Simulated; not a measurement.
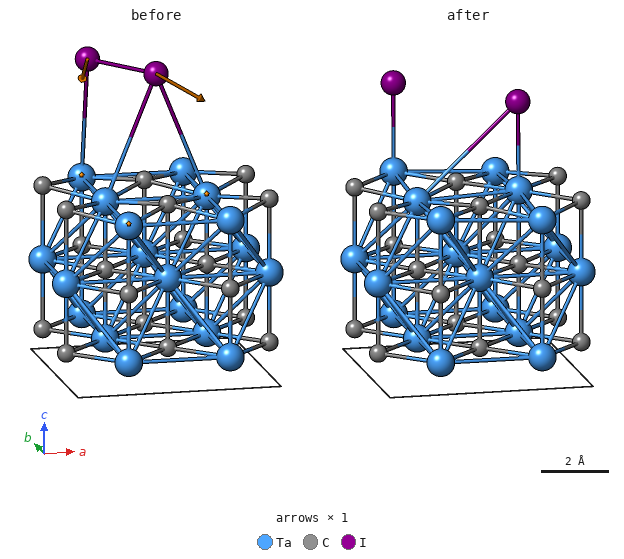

The structure of a slab of composition Ta6C6I (cut from the Fm-3m phase) before (left) and after (right) a constrained relaxation, at one scale. The orange arrows give the displacements, at their true length.

The picture is a ball-and-stick view of the cell of the calculation, outlined in the plane, without the vacuum (origin shifted), seen slightly off an axis.

Case: 1 I2 a cell, flat, over a hollow C-C site. The slab is the (1 0 0) face of TaC with I2 on it. 8 atoms are held fixed.

All numbers below come from DFT PBE+D3(BJ), scalar-relativistic, plane waves, PAW.

Input file:
```yaml
crystal:
  lattice:
    - [6.2855222138, 0.0, 0.0]
    - [0.0, 6.2855222138, 0.0]
    - [0.0, 0.0, 22.4445353806]
  atoms:
    - { symbol: Ta, position: [0.25, 0.25, 0.3564341994] }
    - { symbol: Ta, position: [0.25, 0.75, 0.3564341994] }
    - { symbol: Ta, position: [0.75, 0.25, 0.3564341994] }
    - { symbol: Ta, position: [0.75, 0.75, 0.3564341994] }
    - { symbol: C, position: [0.5, 0.5, 0.3564341994] }
    - { symbol: C, position: [0.5, 0.0, 0.3564341994] }
    - { symbol: C, position: [0.0, 0.5, 0.3564341994] }
    - { symbol: C, position: [0.0, 0.0, 0.3564341994] }
    - { symbol: Ta, position: [0.5, 0.5, 0.4528670427] }
    - { symbol: Ta, position: [0.5, 0.0, 0.4528670427] }
    - { symbol: Ta, position: [0.0, 0.5, 0.4528670427] }
    - { symbol: Ta, position: [0.0, 0.0, 0.4528670427] }
    - { symbol: C, position: [0.75, 0.75, 0.4514277109] }
    - { symbol: C, position: [0.75, 0.25, 0.4514277109] }
    - { symbol: C, position: [0.25, 0.75, 0.4514277109] }
    - { symbol: C, position: [0.25, 0.25, 0.4514277109] }
    - { symbol: Ta, position: [0.75, 0.75, 0.5457345663] }
    - { symbol: Ta, position: [0.75, 0.25, 0.5457345663] }
    - { symbol: Ta, position: [0.25, 0.75, 0.5457345663] }
    - { symbol: Ta, position: [0.25, 0.25, 0.5457345663] }
    - { symbol: C, position: [0.0, 0.0, 0.5549179703] }
    - { symbol: C, position: [0.0, 0.5, 0.5549179703] }
    - { symbol: C, position: [0.5, 0.0, 0.5549179703] }
    - { symbol: C, position: [0.5, 0.5, 0.5549179703] }
    - { symbol: I, position: [0.5, 0.25, 0.718877702] }
    - { symbol: I, position: [0.245403086, 0.6085435513, 0.718877702] }
basis:
  ecutwfc: 420
kpoints:
  mp_grid: { grid: [3, 3, 1] }
hamiltonian:
  xc: pbe
  dispersion: d3bj
scf:
  occupations: { method: gaussian, width: 0.1 }
output:
  forces: true
  eigenvalues: true
  write_density: true
  write_potential: true
  elf: true
  volumetric_format: npy
relax:
  adjacent_minimum: "off"
  f_tol: 0.04
  max_steps: 100
  constraints: [{ sites: [0, 1, 2, 3, 4, 5, 6, 7] }]
efield:
  axis: 3
  dipole_correction: true
  ramp_width: 0.04
```

Command:
```bash
dft run input.yaml --threads 4 --pin off --max-ram 10240MiB --backend cpu --events-out ev --progress --plain --runs-dir out
```

> What changed between the two?

The largest move is that of I25, 1.82 Å at 58° to the normal (−c side). Largest moves by element: I 1.82 Å, Ta 0.18 Å, C 0.06 Å. The cell stays as it was. Among the contacts that change: I25–I26 2.764 → 4.432 Å, Ta18–I25 4.192 → 2.753 Å, Ta19–I26 3.987 → 2.752 Å, C14–Ta18 2.117 → 2.292 Å. Bonds break: I25–I26 (2.76 → 4.43 Å). Bond angles that change, for instance: Ta18–C21–Ta19 169.4° → 178.6°, Ta12–C21–Ta18 84.7° → 90.7°, Ta17–C21–Ta20 169.4° → 172.6°. Over 14 accepted moves (15 points after the start) the energy falls by 2.666 eV per cell of the calculation. The largest force component goes from 0.71 to 0.026 eV/Å. 1 step only repeated the SCF at the same geometry. Cost: 8.7 min on 4 threads of Arm Neoverse V2 (shared host), peak memory 2.8 GiB.

Limits of the set-up: the periodic images lie only 6.3 Å apart, so the values are limited by the cell's size.
